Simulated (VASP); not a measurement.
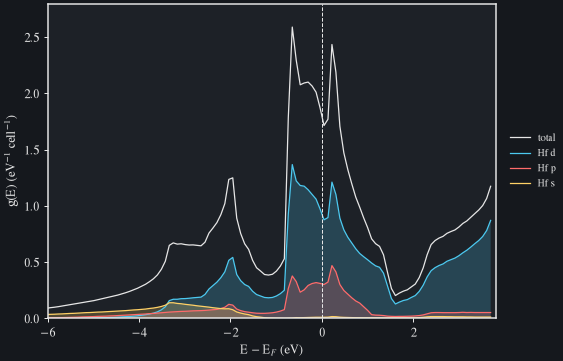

Describe the figure.

Density of states of bcc Hf, space group Im-3m (No. 229), 1 atom in the primitive cell (cubic a = 3.545 Å). Method: PBE, VASP PAW PBE potentials, release 64 (Hf_pv), no spin polarisation, no spin-orbit coupling, 16×16×16 k mesh in the self-consistent step, 520 eV cutoff, Gaussian smearing of 0.1 eV (VASP 6.6.1). Energies are counted from the Fermi level. The partial curves are projected inside the PAW spheres; the rest of the total lies in parts that aren't drawn and between the spheres.

It is a metal. The density of states at the Fermi level is about 2 per eV and cell (mean within 0.25 eV). By projected weight, the states within 0.3 eV of the Fermi level are Hf d (74 %) and Hf p (25 %).

The density of states was taken on a 24×24×24 mesh with the tetrahedron method. Spin-orbit coupling is left out, which matters for Hf. This isn't the form of Hf at room conditions, which is hcp. The cell was derived from a database entry in an earlier step, so it needn't be the measured one.

Run time: the VASP run behind this took 34 s on one MPI rank of Intel Xeon Platinum 8488C (Sapphire Rapids). The command was `mpirun -np 1 vasp_std > vasp.out`. The host was shared with other jobs, which can slow a run.
